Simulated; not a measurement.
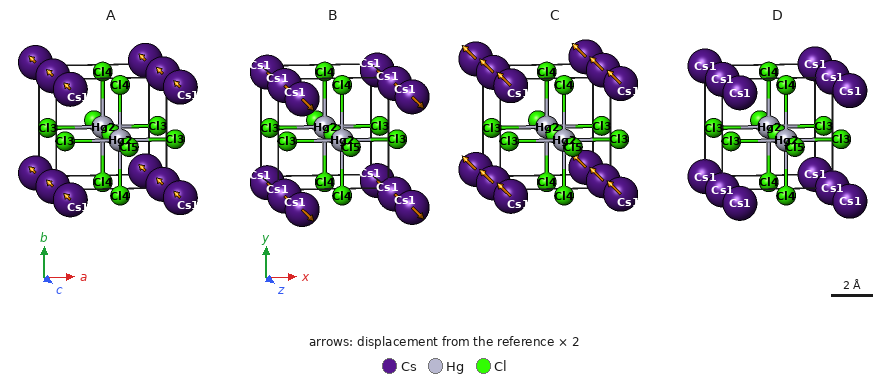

Energy scan for solid CsHgCl$_{3}$ (Pm-3m), in which the whole Cs sublattice is shifted rigidly, along Cartesian [1 -1 0], all else fixed. The picture is a ball-and-stick view of the cell of the calculation, repeated 1 × 1 × 2 with one cell outlined, seen along the c axis, with a slight tilt. Orange arrows: displacements from the reference.

Method: DFT PBEsol, scalar-relativistic, plane waves, PAW. Set-up: plane-wave cutoff 420 eV; k-point mesh 10 × 10 × 10; occupations gaussian; smearing width 0.15 eV; no spin polarisation. Energies (free energies at the smearing named) are counted from the cell as listed in its source, which wasn't relaxed.

**Rank the frames from lowest to highest energy.**

Lowest first: D (the displacement 0.00 Å, 0.0 meV/cell), A (the displacement −0.25 Å, 9.0 meV/cell), B (the displacement 0.4375 Å, 34.6 meV/cell), C (the displacement −0.50 Å, 49.5 meV/cell). Over the whole scan: of the computed points the lowest is at the displacement 0.00 Å, 0.0 meV/cell. The end points stand at 49.5 meV/cell (−0.50 Å) and 49.5 meV/cell (0.50 Å). The well is symmetric. The distortion takes the space group from Pm-3m to Amm2.

Time and hardware: 7 of the runs behind this (PBEsol single point; inputs of 5 atoms) needed 18 s to 2.1 min of wall time each (median 89 s), on one thread of Arm Neoverse V1. Launch command: `dft run input.yaml --threads 1 --pin off --max-ram 2560MiB --backend cpu --events-out ev --progress --plain --runs-dir out`. The hosts were shared with other jobs. The program was a development build.
